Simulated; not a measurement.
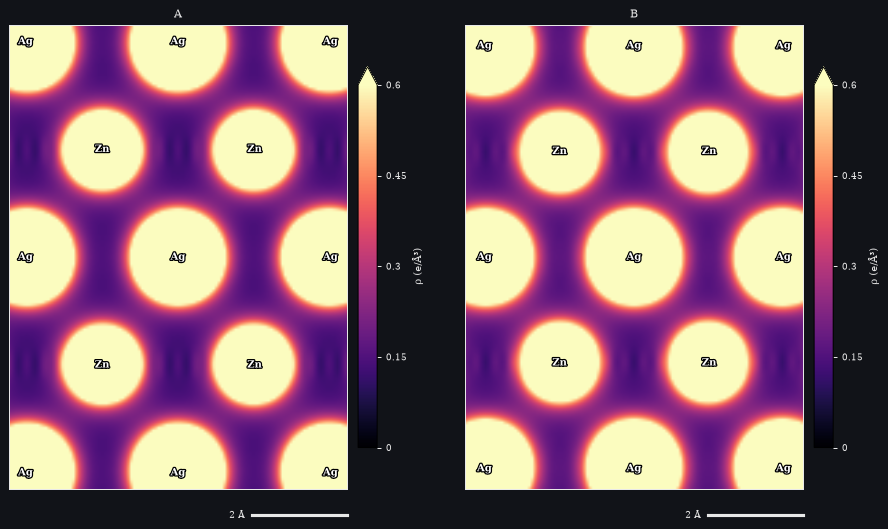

ZnAg. The valence pseudo-density of two cells that differ in size, on the (011) plane of each (indices in the axes of the calculation cell), at one length scale and on one colour scale: A has 16.7 Å³ an atom and B 15.7.

Computed with Kohn-Sham DFT of a periodic cell, PBEsol, built-in PAW.

The larger cell:

```xyz
2
Lattice="3.2179 0.0000 0.0000 0.0000 3.2179 0.0000 0.0000 0.0000 3.2179" Properties=species:S:1:pos:R:3 pbc="T T T"
Ag    0.0000    0.0000    0.0000
Zn    1.6089    1.6089    1.6089
```

The smaller cell: a = 3.156 Å, b = 3.156 Å, c = 3.156 Å, α = 90.00°, β = 90.00°, γ = 90.00°.

**What does the compression do to the bonding and the properties?**

From the larger cell to the smaller, the shortest Zn–Ag contact goes from 2.79 to 2.73 Å, and the density at its midpoint from 0.22 to 0.24 e/Å³; the pressure goes from −8 to −3.6 GPa.

Of two timed runs behind this (PBEsol single point; inputs of 2 atoms), the shorter took 1 s of wall time and the longer 1.1 s, on 2 threads of Arm Neoverse V2. The hosts were shared, and the program was a development build.
